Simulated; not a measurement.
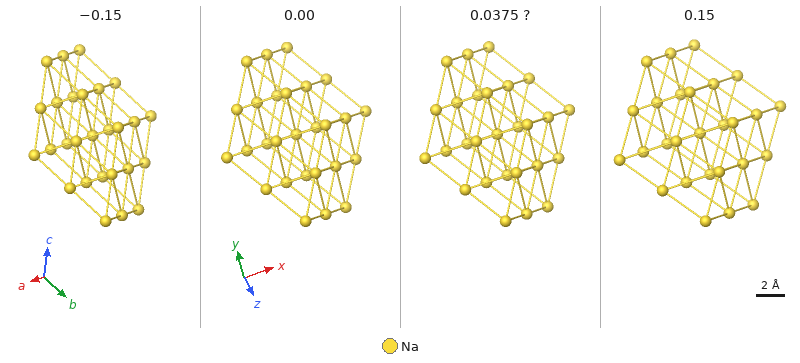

A scan of solid Na (I4/mmm): the cell is strained along x alone, with the atoms kept at their fractional coordinates. x, y and z are the Cartesian axes of the input. The picture is a ball-and-stick view of the cell of the calculation, repeated 2 × 2 × 2 with one cell outlined, seen slightly off an axis.

All numbers below come from an electronic-structure code, DFT LDA, scalar-relativistic, plane waves, PAW. Set-up: plane-wave cutoff 420 eV; k-point mesh 18 × 18 × 18; occupations gaussian; smearing width 0.15 eV; no spin polarisation. Energies (free energies at the smearing named) are counted from the cell as listed in its source, which wasn't relaxed.

| strain | E − E(ref) (meV/atom) |
| --- | --- |
| −0.1500 | 13.7 |
| −0.1125 | −0.6 |
| −0.0750 | −6.5 |
| 0.0000 | 0.0 |
| 0.0375 | ? |
| 0.1125 | 34.9 |
| 0.1500 | 50.1 |

> Estimate the missing energy from the other rows, and compare with the calculation.

A straight line between the two neighbours gives 11.6 meV/atom. A cubic through the four nearest rows (−0.0750, 0.0000, 0.1125, 0.1500) gives, with Lagrange weights, (−0.1000)(−6.5) + (0.7500)(0.0) + (0.6000)(34.9) + (−0.2500)(50.1) = 9.1 meV/atom. The calculation gives 9.2 meV/atom, so the cubic is 0.1 meV/atom too low and the straight line 2.4 meV/atom too high, as the curve bends upwards here.

The whole profile:

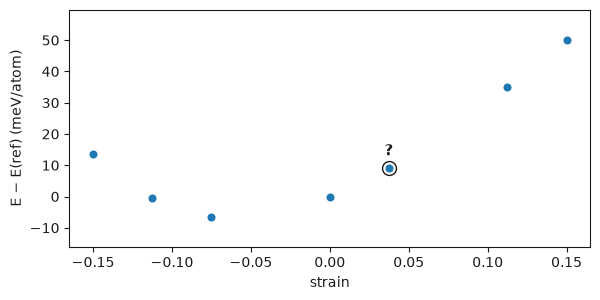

Time and hardware: 7 of the runs behind this (LDA single point) took 7.8 to 11 s of wall time each (median 8.9 s), on one thread (processor not recorded). Launch command: `dft run input.yaml --threads 1 --pin off --max-ram 1228MiB --backend cpu --events-out ev --progress --plain --runs-dir out`. The program was a development build.
